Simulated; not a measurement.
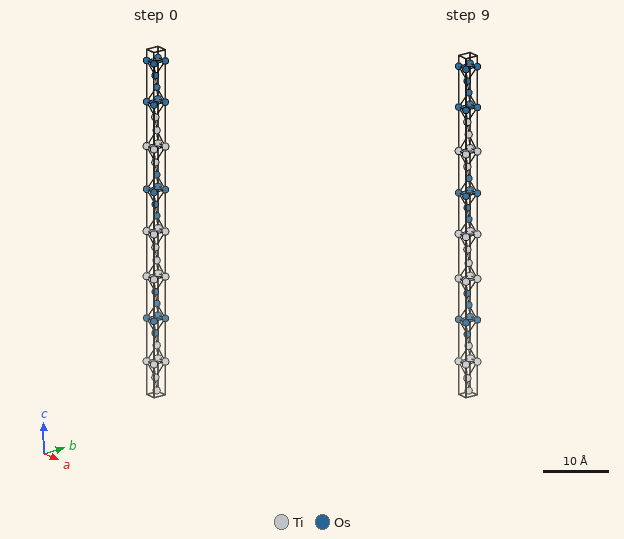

The structure of an interface cell of composition TiOs before (left) and after (right) a relaxation, at one scale.

A ball-and-stick model of the conventional cell (3 times the calculation's cell), seen slightly off an axis. Lengths and directions refer to the drawn axes.

Case: coherent stack.

Method: DFT PBE, scalar-relativistic, plane waves, PAW. Set-up: plane-wave cutoff 420 eV; k-point mesh 12 × 12 × 2; occupations gaussian; smearing width 0.1 eV; no spin polarisation; cell relaxed at fixed a, b, gamma; force threshold 0.02 eV/Å; at most 70 steps.

### Describe what moved and what it gained.

After 7 accepted moves (9 points after the start) the energy has fallen by 94.1 meV per cell of the calculation. Largest force component: 0.45 eV/Å at the start, 0.017 eV/Å at the end. Pressure: −13.81 GPa at the start and −9.99 GPa at the end. The line search rejected the trial step at point 1 of the run, counted from 0. At 1 point the geometry stayed and the basis and grid were re-selected for the new cell (energy shift of 0.7 meV per cell of the calculation at most each time). The largest moves relative to the cell, 0.075 Å, are those of Ti atoms. Largest moves by element: Ti 0.075 Å, Os 0.032 Å. Cell: a = b unchanged at 2.908 Å, c 54.479 → 53.499 Å (−1.8 %), α 90.0° → 89.9°, β 90.0° → 90.1°. Volume −1.8 %. Among the contacts that change: Os–Ti 2.823 → 2.729 Å, Ti–Ti 2.908 → 2.996 Å, Os–Ti 2.823 → 2.750 Å, Ti–Ti 2.908 → 2.838 Å. The run took 8.6 min on 1 thread of Arm Neoverse V2, on a shared host, peak memory 0.81 GiB.
